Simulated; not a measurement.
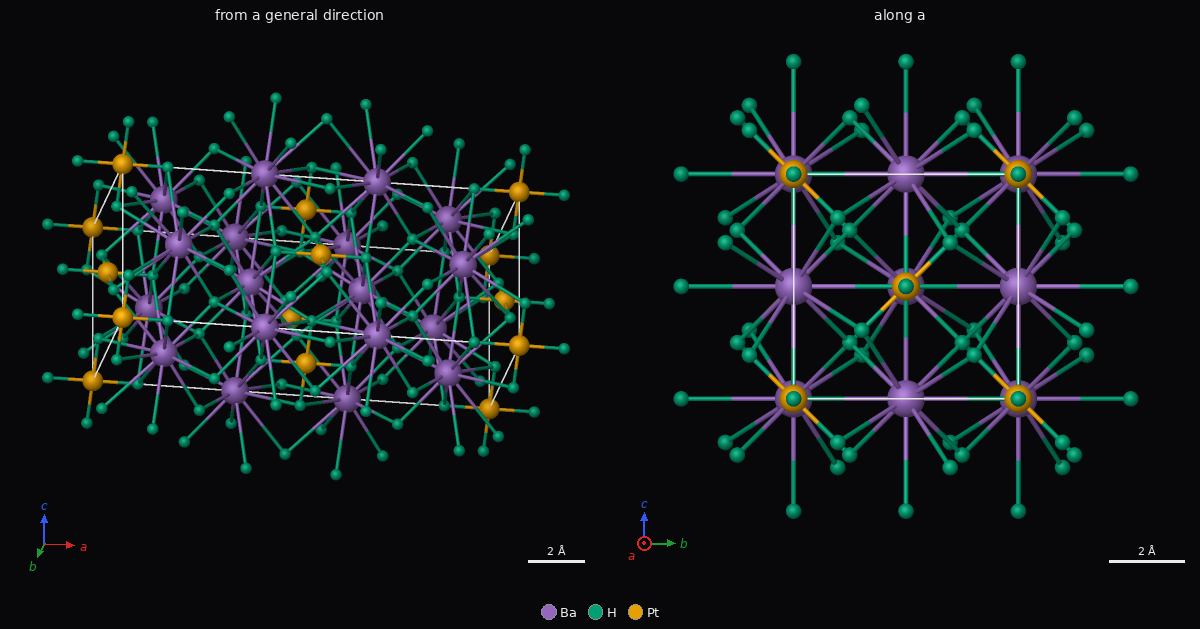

A ball-and-stick picture of a crystal structure, seen from a general direction and along the a axis. The conventional unit cell is outlined; an atom on or near a face, edge or corner is repeated at each equivalent position. Some atoms of the next cells are drawn as well.

Bond cut-offs: Ba–H up to 3.30 Å, H–Pt up to 2.10 Å (cut-off distances).

The composition is Ba₂H₆Pt.

To which atoms is each Pt bonded?

Answer. Four H in a square planar arrangement at about 1.7 Å.

Describe the environment of the Ba atoms.

Answer. Each Ba has twelve H at about 2.7 to 3.0 Å.

What kind of network do the bonds form?

Answer. The bonds build a three-dimensional framework.

The initial geometry was a structure listed in the Materials Project. Earlier steps of the study may have refined or changed the cell and positions. It was run through an electronic-structure code as a DFT input.

The run behind this (18 atoms in its input) took 57 s (wall time) on one thread of Arm Neoverse V1. The host was shared with other jobs. The program was a development build.
